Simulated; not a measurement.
Read the following structure.

```
Ir
1.0
     3.83031    0.00000    0.00000
     0.00000    3.83031    0.00000
     0.00000    0.00000    3.83031
Ir
4
Direct
  0.00000 0.00000 0.00000
  0.00000 0.50000 0.50000
  0.50000 0.00000 0.50000
  0.50000 0.50000 0.00000
```

### Summarise the structure in words.

The element is iridium. Space group Fm-3m (No. 225), lattice face-centred cubic. In terms of structure types, this is face-centred cubic (Cu type). The cell holds four atoms. The Ir atoms are each bonded to twelve Ir in a cuboctahedral arrangement at 2.71 Å. The bonds build a three-dimensional framework.

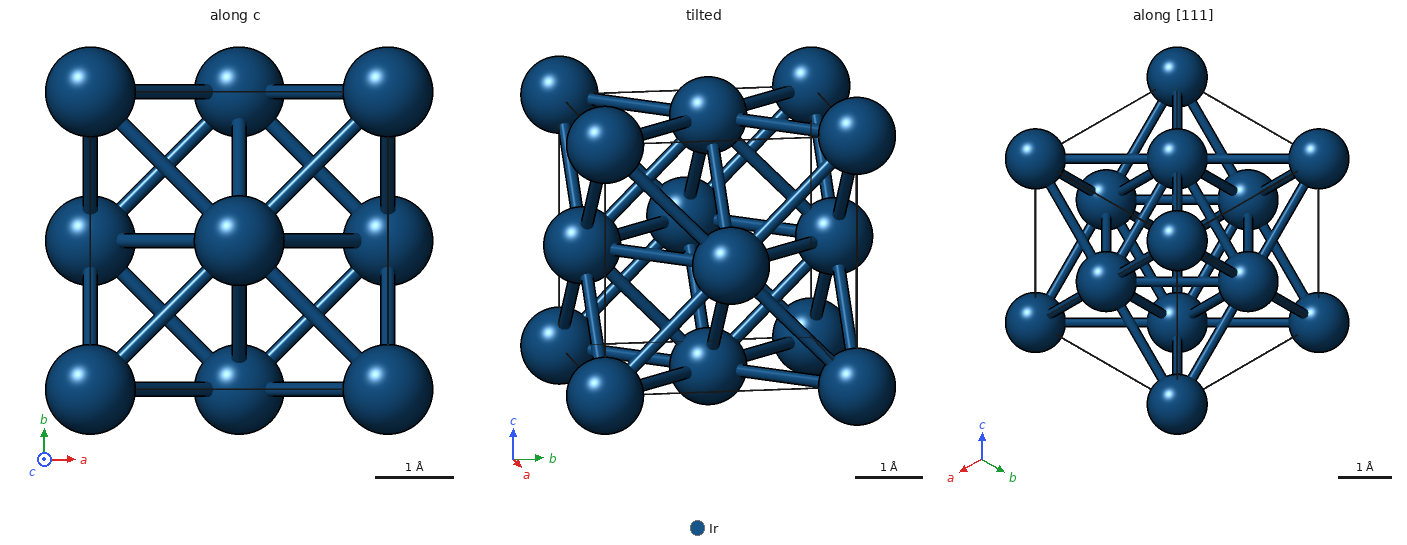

An orthographic ball-and-stick view of the structure, along the c axis, slightly off an axis and along [111]. The wireframe shows the conventional unit cell. Colours: iridium blue.

Starting structure: a measured structure from the Crystallography Open Database, with elements exchanged, so it need not be a known form of the compound. The structure drawn was relaxed with DFT PBEsol, scalar-relativistic, plane waves, PAW.

Cost: a run of the PBEsol cell relaxation behind this needed 9.9 s of wall time on one thread of Arm Neoverse V1, with a peak memory of 0.31 GiB. Command: `dft run input.yaml --threads 1 --pin off --max-ram 2560MiB --backend cpu --events-out ev --progress --plain --runs-dir out`. The host was shared, and the program was a development build.
